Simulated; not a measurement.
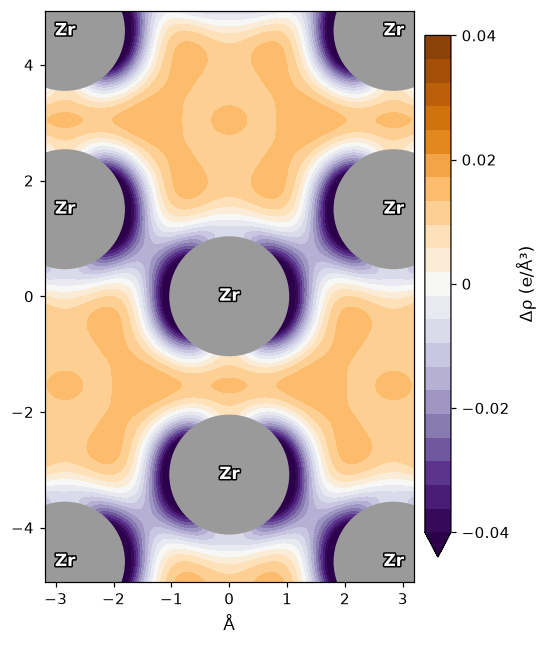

Figure 1: Zr2Rh. Density of the crystal less the sum of free-atom densities: a map on the (110) plane of the conventional cell, with grey discs over the atomic cores. Cores are masked to 1.0 Å (Zr) and 0.9 Å (Rh).

Space group Ibam. The cell comes from a database of computed structures, not from a measurement.

Method: DFT PBE, scalar-relativistic, plane waves, PAW.

In a PAW calculation such maps are meaningful between the atoms, not at the nuclei.

### Where does charge go when the atoms form this crystal?

Rh–Zr (2.80 Å): Δρ is +0.04 e/Å³ at the midpoint (this contact isn't in the plane drawn).
- Rh–Rh (2.84 Å): Δρ is +0.05 e/Å³ at the midpoint (this contact isn't in the plane drawn).
- Zr–Zr (3.08 Å): Δρ is +0.014 e/Å³ at the midpoint.
- Over the whole cell, outside the masked cores, the largest gain, 0.06 e/Å³, lies 1.5 Å from a rhodium nucleus and 1.9 Å from a zirconium one, and the largest loss lies at the edge of the masked core of Rh.
- In all about 0.24 e an atom is rearranged against the free atoms.
- Bader charges: Zr +0.90 and Rh −1.81 e. Among metals such charges hang on how the charge between the atoms is shared out.

### Does the calculation give a gap?

It is a metal at this level of theory.

The run behind this (6 atoms in its input) took 29 s on 2 threads of Arm Neoverse V2, with a peak memory of 0.66 GiB. Command: `dft run input.yaml --threads 2 --pin off --max-ram 4096MiB --backend cpu --events-out ev --progress --plain --runs-dir out`. The host was shared, and the program was a development build.
